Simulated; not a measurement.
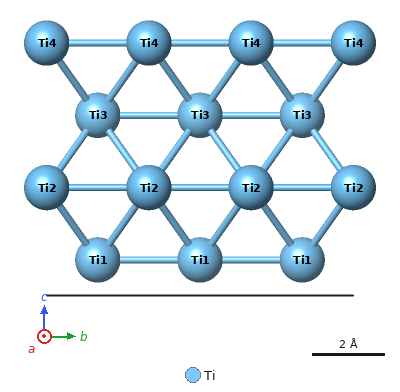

This is the input geometry for a constrained relaxation of a slab of composition Ti (cut from the Fm-3m phase). The picture is a ball-and-stick view of the 2 × 3 repeat of the cell, outlined in the plane, without the vacuum, seen along the a axis.

Case: clean slab, lower half held. The slab is the (1 0 0) face of Ti. 2 atoms are held fixed.

Computed with DFT PBEsol, scalar-relativistic, plane waves, PAW.

The input:
```yaml
crystal:
  lattice:
    - [2.8679135958, 0.0, 0.0]
    - [0.0, 2.8679135958, 0.0]
    - [0.0, 0.0, 23.0837634544]
  atoms:
    - { symbol: Ti, position: [0.5, 0.5, 0.3682241857] }
    - { symbol: Ti, position: [0.0, 0.0, 0.4560747286] }
    - { symbol: Ti, position: [0.5, 0.5, 0.5439252714] }
    - { symbol: Ti, position: [0.0, 0.0, 0.6317758143] }
basis:
  ecutwfc: 420
kpoints:
  mp_grid: { grid: [10, 10, 1] }
hamiltonian:
  xc: pbesol
scf:
  occupations: { method: gaussian, width: 0.1 }
output:
  forces: true
  eigenvalues: true
  write_density: true
  write_potential: true
  elf: true
  volumetric_format: npy
relax:
  adjacent_minimum: "off"
  f_tol: 0.03
  max_steps: 70
  constraints: [{ sites: [0, 1] }]
efield:
  axis: 3
  dipole_correction: true
  ramp_width: 0.04
```

Launched with:
```bash
dft run input.yaml --threads 1 --pin off --max-ram 2560MiB --backend cpu --events-out ev --progress --plain --runs-dir out
```

### What does the optimiser find from here?

Over 3 geometry steps the energy falls by 54.3 meV per cell of the calculation. Largest force component left free by the constraints: 0.74 eV/Å at the start, 0.0041 eV/Å at the end. The largest move is that of Ti3, 0.10 Å along the normal (+c). The cell stays as it was. Near-neighbour distances that change, for instance: Ti3–Ti4 2.868 → 2.760 Å, Ti2–Ti3 2.868 → 2.940 Å.

The end point in the same view:

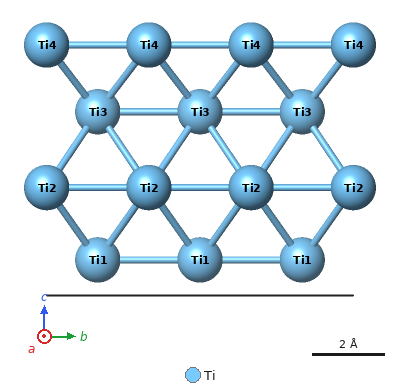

Run time: a run of the PBEsol relaxation behind this (4 atoms in its input) took 45 s of wall time on one thread of Intel Xeon Platinum 8375C (Ice Lake), with a peak memory of 0.47 GiB. The host was shared, so the time is rough. The program was a development build.
